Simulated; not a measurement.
# Geometry relaxation of C$_{48}$H$_{2}$O (part 2 of 3)

The same run, continued: C$_{48}$H$_{2}$O (slab, 51 atoms in the cell); DFT PBE+D3(BJ), scalar-relativistic, plane waves, PAW, no spin polarisation; cutoff 420 eV, 3×2×1 k-mesh, Gaussian smearing of 0.05 eV. The structure derives from an entry of the Crystallography Open Database. The input holds or restrains some coordinates. It belongs to a series of runs on one base structure; here: 1 H2O a cell, upright, over a hollow C-C-C site.

Log, continued:
```
SCF iter   1: F=—  HF=-12618.712741 eV  |F-HF|=—  |Δ(HF+E_count)|=         —  Δρ=1.56e-5  dr2=2.88e-6  ethr=1.44e-9  p=0.116 e·Å  D=2.27e-2 V/Å  ΔV_dip=-0.59 eV  dr2_dipole=4.35e-9  V_vac-E_F(+/−)=5.39/5.98 eV  ⟨swp⟩=1.0  Hψ=1424  notcnv=0
efield: sawtooth ramp at fractional position 0.9734 (handed on by an earlier solve), width 0.0400; the density the first Hamiltonian is built on has a dipole p = 0.116 e·Å; the dipole correction subtracts the counter field D = 2.27e-2 V/Å, which shifts the + side's vacuum level by -0.59 eV against the − side's; the planar-averaged density in the ramp window peaks in size at 5.5e-7 e/Å³
preconditioner: auto → LDOS  [insulator: Δε(μ)=0.101 eV  Ē_g=15.410 eV  σ=0.050 eV  W_gap=0.66  n_scr=146 (ndim 8)  ℏωp=17.3 eV  f_vac=0.611  D(μ)=12.65/eV (n_scr^D=60)  ε∞_Penn≈2.3  β→1.0]
SCF iter   2: F=—  HF=-12618.713075 eV  |F-HF|=—  |Δ(HF+E_count)|=   3.34e-4  Δρ=2.51e-5  dr2=7.92e-6  ethr=1.44e-9  p=0.116 e·Å  D=2.28e-2 V/Å  ΔV_dip=-0.59 eV  dr2_dipole=2.98e-8  V_vac-E_F(+/−)=5.39/5.98 eV  ⟨swp⟩=3.0  Hψ=995  notcnv=0
SCF iter   3: F=—  HF=-12618.713075 eV  |F-HF|=—  |Δ(HF+E_count)|=   5.77e-7  Δρ=4.64e-6  dr2=3.25e-7  ethr=1.44e-9  p=0.116 e·Å  D=2.28e-2 V/Å  ΔV_dip=-0.59 eV  dr2_dipole=4.88e-9  V_vac-E_F(+/−)=5.39/5.98 eV  ⟨swp⟩=2.0  Hψ=790  notcnv=0
SCF iter   4: F=-12618.713075 eV  HF=-12618.713075 eV  |F-HF|=1.01e-7  |Δ(HF+E_count)|=   3.91e-8  Δρ=1.41e-6  dr2=3.96e-8  ethr=5.00e-11  p=0.116 e·Å  D=2.28e-2 V/Å  ΔV_dip=-0.59 eV  dr2_dipole=1.54e-10  V_vac-E_F(+/−)=5.39/5.98 eV  ⟨swp⟩=15.2  Hψ=5445  notcnv=0
SCF 22 converged in 4 iterations: F = -12618.713075 eV  dr2 = 3.96e-8
relax step  22: F+E_penalty+E_count = -12618.71307479 eV  Δ(F+E_penalty+E_count) = -1.758e-6 eV  max|allowed force component| = 2.388e-2 eV/Å  Δτ_max = 0.0000 Å  (4 SCF iters, accepted)
```

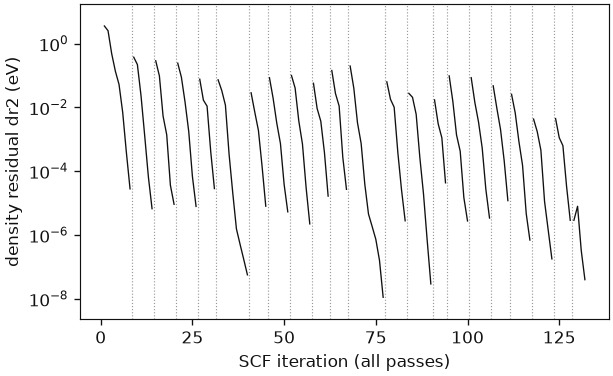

*Convergence of the self-consistent field: density residual dr2 against the SCF iteration. The dotted lines part the SCF passes of the relaxation: geometry steps, rejected trials and re-solves on a re-selected basis.*

The 22 passes take 4 to 10 iterations each, 132 in all.

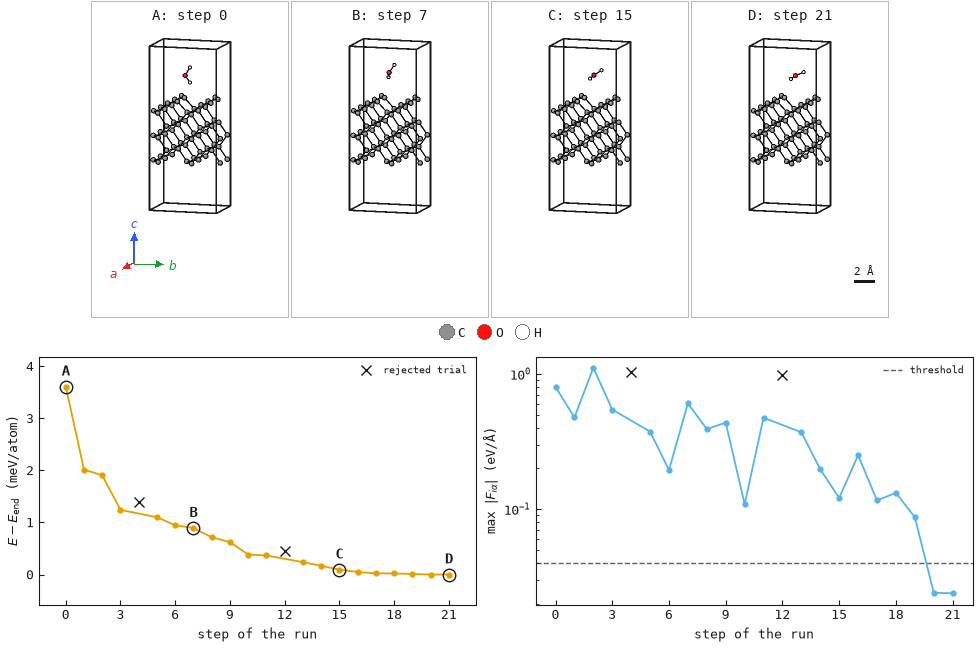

*Frames of the restrained relaxation (ball-and-stick view of the cell of the calculation, with the vacuum cut short (origin shifted), seen slightly off an axis) above the curves, on which the letters mark them (the first geometry is step 0 here and step 1 in the log).*

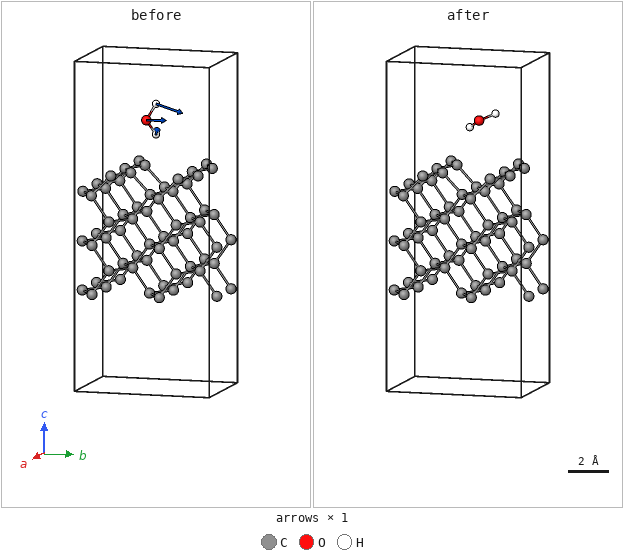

*Before (left) and after (right) the restrained relaxation, at one scale (ball-and-stick view of the cell of the calculation, with the vacuum cut short (origin shifted), seen slightly off an axis). The blue arrows give the displacements, at true length.*

The energy falls by 3.6 meV per atom in 21 geometry steps. The largest force component left free by the constraints goes from 0.8 to 0.024 eV/Å. The line search rejected the trial steps at points 4, 12 (counted from 0) and went back. The largest move is that of H51, 1.56 Å. By element the largest moves are H 1.56 Å, O 1.11 Å, C 0.02 Å. The cell doesn't change. Distances before and after: O49–H51 0.990 → 0.971 Å, O49–H50 0.990 → 0.976 Å, C34–C47 1.479 → 1.489 Å, C38–C42 1.479 → 1.473 Å. (Atoms are counted from 1 in the order of the input.)

```
WARN: The output density's exchange-correlation potential varies sharply where the density is thin. Do not read a vacuum level from v_tot or v_xc, or from such a field of the output density. On a cell that repeats whose density bears no net charge and no dipole along the vacuum's axis use v_es (v_loc + v_h of the components); under efield.dipole_correction with no amplitude use v_es + v_field, which holds any external_charges[].barrier, or the levels of the report's work_function block, which leave it out; under a non-zero efield.amplitude the vacuum is tilted and has no level; on a cell that repeats and bears such a dipole with no correction it is tilted too, and efield.dipole_correction with no amplitude gives each side of its ramp a level where efield: is served; in a cell that repeats whose density bears a net charge (total_charge, or a fill off its count) it is curved and has none; of a slab under crystal.periodic whose density bears no net charge use v_es, which has a level on each side, short of where the two are joined; of another it falls or rises all the way out and has none; of a slab beside external_charges read slab_vacuum_level instead, which it has where they leave it neutral. The grid or the basis barely resolves most such structure, and the values can differ between equally converged runs; as a rule a tighter scf.convergence.dr2_threshold does not remove it. Where the density itself ripples (under the LDA too) a higher basis.ecutwfc lessens it. The files hold the spikes' plane waves up to the density's cutoff. Files: v_tot_of_output_density and the like, and their columns of v_z.tsv (output.write_potential); v_xc_of_output_density and the like, and their columns of v_comp_z.tsv (output.write_potential_components). Measured: with its Gaussian average of σ = 0.25 Å subtracted twice, the exchange-correlation potential is over 0.1 eV at 399 of the grid points where the equally averaged density (valence and model cores) is under 1e-3 e/Å³, and 0.926 eV at the most among them, at an averaged density of 9.5e-4 e/Å³. The input density's (outcome.potential() and, of a run that writes arrays, v_tot and v_xc) is over 0.1 eV, so measured, at 656 points of its own thin density, 0.926 eV at the most. See output.write_potential in the manual, Limitations
SCF converged after 4 iterations
Free energy (F): -12618.713075 eV
Harris-Foulkes:  -12618.713075 eV  (|F-HF|=1.01e-7)
Internal energy: -12618.697262 eV  (E = F + TS)
E sigma→0 (E₀):  -12618.705168 eV
Entropy (-TS):   -0.015813 eV (-0.310 meV/atom)
Fermi energy:    0.197558 eV
Dipole field:    D = 0.022770 V/Å  (p = 0.116416 e·Å, saw-weighted, corrected)
Work function:   Φ+ = 5.3869 eV   Φ− = 5.9756 eV
Levels:          The Fermi level and band energies are counted from a zero that moves with the ramp; work functions are not
--- Per-component energies (eV) ---
  E_band       = -1770.565998
  E_kinetic    = 4582.110445
  E_local      = -209377.702514  (includes V_loc(G=0)·N_el)
  E_nonlocal   = 1339.518440
  E_hartree    = 102509.783773
  E_xc         = -2406.131187
  E_vxc        = -2987.295820  (∫ρ·V_xc dr)
  E_paw        = -4919.085283  (= ΣΔE_a)
  E_vpaw       = -353.203709  (= ΣTr[D̂ρ^β])
  E_aug_tail   = 0.000348  (compensation charges beyond the density's cutoff)
  E_efield     = 0.001325  (sawtooth field / dipole correction)
  E_vefield    = 6.444236  (∫n·V_field dr)
  E_ewald      = 95660.475718
  E_disp       = -7.668327  (pairwise vdW)
  E_smearing   = -0.015813  (= −TS)
  E_closure    = 0.000000  (closes the sum)
  Σ components = -12618.713075   (vs F -12618.713075, Δ=0.00e0)
--- Forces (eV/Å), atoms counted from 1 ---
  atom   1  C      0.00515427     4.56341382     1.00185738
  atom   2  C     -0.01705669     4.58884434     1.01588554
  atom   3  C      0.01498226     4.57376198     1.03043650
  atom   4  C     -0.01207991     4.58923126     1.01460223
  atom   5  C     -0.01058809    -4.57928610     1.06325128
  atom   6  C      0.00993057    -4.57790944     1.01051907
  atom   7  C     -0.00671414    -4.56809300     1.00081550
  atom   8  C      0.01625862    -4.58632943     1.03236299
  atom   9  C      0.00839965     1.00518846    -1.16117821
  atom  10  C     -0.00627024     1.01538479    -1.10816431
  atom  11  C     -0.00883085     1.03701749    -1.08127194
  atom  12  C      0.00939354     1.00260452    -1.11331962
  atom  13  C      0.01682438    -1.02197715    -1.12672398
  atom  14  C     -0.01849634    -1.01213396    -1.15897934
  atom  15  C     -0.02279596    -1.01484111    -1.11160247
  atom  16  C      0.02175927    -1.02395149    -1.11687150
  atom  17  C      0.00768140     0.49211843     0.11285424
  atom  18  C      0.01128947     0.47260557     0.10358506
  atom  19  C     -0.00876655     0.47627730     0.09960916
  atom  20  C     -0.00923112     0.46517786     0.08189823
  atom  21  C      0.00895086    -0.47720077     0.10559024
  atom  22  C      0.00342978    -0.46108936     0.07596250
  atom  23  C     -0.00719561    -0.49405873     0.12460706
  atom  24  C     -0.00588187    -0.47073479     0.10458414
  atom  25  C      0.00022001     0.00118139     0.00201660
  atom  26  C      0.00013378     0.00139643    -0.00042672
  atom  27  C      0.00006285    -0.00299081     0.00212307
  atom  28  C     -0.00038027     0.00256591     0.00198509
  atom  29  C      0.00103389     0.00189092    -0.00449058
  atom  30  C      0.00000555     0.00366438    -0.00119909
  atom  31  C     -0.00076255     0.00236643    -0.00283137
  atom  32  C     -0.00020634     0.00579294     0.00223405
  atom  33  C      0.00108039    -0.00166136     0.00025981
  atom  34  C     -0.00156163    -0.00402383    -0.00578210
  atom  35  C     -0.00190154    -0.00102526    -0.00044703
  atom  36  C      0.00181270    -0.00188386    -0.00177398
  atom  37  C      0.00070787    -0.00121626     0.00011053
  atom  38  C     -0.00022949     0.00367831    -0.00152980
  atom  39  C     -0.00099282     0.00055377     0.00085150
  atom  40  C     -0.00037702     0.00107000    -0.00293353
  atom  41  C      0.00000345    -0.00086438    -0.00869947
  atom  42  C      0.00256998    -0.00138313    -0.00309581
  atom  43  C     -0.00330133    -0.00347984    -0.00807167
  atom  44  C      0.00125262     0.00161287     0.00299701
  atom  45  C      0.00198827    -0.00059989     0.00341774
  atom  46  C      0.00110042    -0.00285237     0.00222472
  atom  47  C      0.00447032     0.00618474     0.02210017
  atom  48  C     -0.00468923    -0.00180748     0.00221109
  atom  49  O      0.00396237     0.00415007     0.00214289
  atom  50  H     -0.00604363     0.01766679     0.01096998
  atom  51  H     -0.00010083    -0.02388282    -0.01471378
  max |Σ_I F_I| component: 1.24e-4 eV/Å
--- Band table (eV) ---
  k-point 0: bands = ["-21.6689", "-20.2953", "-19.9603", "-19.4980", "-19.2978", "-18.1721", "-18.0651", "-17.9768", "-17.2110", "-17.2047", "-16.3763", "-15.9451", "-15.9171", "-15.9113", "-15.8851", "-15.8776", "-15.3110", "-14.6783", "-14.6698", "-13.7889", "-13.7873", "-13.7000", "-13.6930", "-13.4121", "-13.0196", "-12.9054", "-12.7705", "-12.7680", "-12.6131", "-12.6081", "-12.0532", "-12.0011", "-11.6604", "-11.3158", "-11.3148", "-11.2086", "-11.2058", "-9.5893", "-9.5850", "-9.4655", "-9.0861", "-9.0325", "-9.0197", "-9.0193", "-8.8803", "-8.5179", "-8.0012", "-7.9683", "-7.9443", "-7.9389", "-7.7460", "-7.5524", "-7.5342", "-7.3983", "-7.3752", "-6.8299", "-6.7324", "-6.7253", "-6.5299", "-6.3417", "-6.2227", "-5.9002", "-5.8931", "-5.8311", "-5.8156", "-5.8138", "-5.4114", "-5.3765", "-5.2426", "-5.2405", "-5.1423", "-4.7236", "-4.7220", "-4.6555", "-4.2305", "-4.1835", "-4.0867", "-4.0283", "-3.9687", "-3.8693", "-3.8624", "-3.8568", "-3.6891", "-3.6205", "-3.4916", "-3.3452", "-3.1150", "-2.7026", "-2.4012", "-2.1094", "-1.5970", "-1.0833", "-0.5853", "-0.5040", "-0.4744", "-0.2960", "-0.1744", "0.0018", "0.0201", "0.0905", "0.1122", "0.2735", "0.2906", "0.6058", "0.6622", "0.9942", "1.8612", "3.2002", "4.2971", "4.6688", "5.1451", "5.1545", "5.4718", "5.5242", "5.5422", "5.5483", "5.6430", "5.7605", "5.8057", "5.8522", "6.3740", "6.4393", "6.9866", "7.0509", "7.1969", "7.2542", "7.3072", "7.3210", "7.4752", "7.4863", "7.5048", "7.5262", "7.5501", "7.7266", "7.7557", "8.2138", "8.4663", "8.5887", "8.6476", "8.6711", "8.7002", "8.7482", "8.7597", "8.7603", "8.8470", "8.8864", "8.8912", "8.8952", "8.9191", "9.0051", "9.0887"]
  k-point 1: bands = ["-21.1003", "-21.0908", "-19.9683", "-19.7383", "-19.7258", "-17.5624", "-17.5559", "-16.7317", "-16.7283", "-16.7249", "-16.7145", "-16.6304", "-16.6262", "-15.6069", "-15.6060", "-15.4608", "-15.4566", "-15.4557", "-15.4466", "-15.0676", "-15.0624", "-13.4000", "-13.3998", "-13.3960", "-13.3926", "-11.9159", "-11.9114", "-11.9073", "-11.9051", "-11.8982", "-11.8960", "-11.3911", "-11.3894", "-11.3862", "-11.3831", "-11.1355", "-11.1280", "-10.7193", "-10.7180", "-10.7150", "-10.7140", "-9.3173", "-9.3091", "-8.9277", "-8.9246", "-7.8003", "-7.6946", "-7.6806", "-7.6725", "-7.6604", "-7.1016", "-7.0999", "-7.0909", "-7.0867", "-7.0682", "-7.0447", "-6.6099", "-6.6090", "-6.3240", "-6.3099", "-5.9156", "-5.9015", "-5.8838", "-5.8806", "-5.4503", "-5.4448", "-5.3870", "-5.3819", "-5.3811", "-5.3792", "-5.3676", "-5.3612", "-5.0193", "-5.0067", "-4.5434", "-4.5377", "-4.5359", "-4.5338", "-4.0852", "-4.0190", "-4.0110", "-3.8941", "-3.8718", "-3.1026", "-3.0955", "-2.7854", "-2.7817", "-2.4807", "-2.4786", "-2.0775", "-1.6628", "-1.6559", "-0.4069", "-0.3810", "-0.2007", "-0.1604", "-0.1528", "-0.1430", "-0.1340", "-0.0393", "0.2670", "0.2933", "0.3019", "0.3530", "1.1346", "1.1414", "1.9035", "1.9988", "4.6307", "4.7847", "5.0720", "5.5332", "5.9979", "6.0026", "6.0452", "6.0684", "6.0694", "6.0848", "6.3841", "6.3986", "6.4960", "6.4994", "6.5056", "6.5075", "6.5653", "6.6135", "6.7433", "6.7707", "7.1369", "7.2237", "7.4037", "7.4389", "7.4738", "7.4820", "7.4986", "7.5089", "8.1093", "8.1795", "8.1865", "8.1881", "8.2085", "8.2586", "8.3980", "8.4188", "8.4241", "8.4424", "8.7037", "8.8935", "9.0491", "9.0666", "9.2600"]
```

Cost: a run of the PBE+D3(BJ) relaxation behind this (51 atoms in its input) took 10 min of wall time on 4 threads of Arm Neoverse V2, with a peak memory of 2.2 GiB. The command was `dft run input.yaml --threads 4 --pin off --max-ram 10240MiB --backend cpu --events-out ev --progress --plain --runs-dir out`. The host was shared, so the time is rough. The program was a development build.
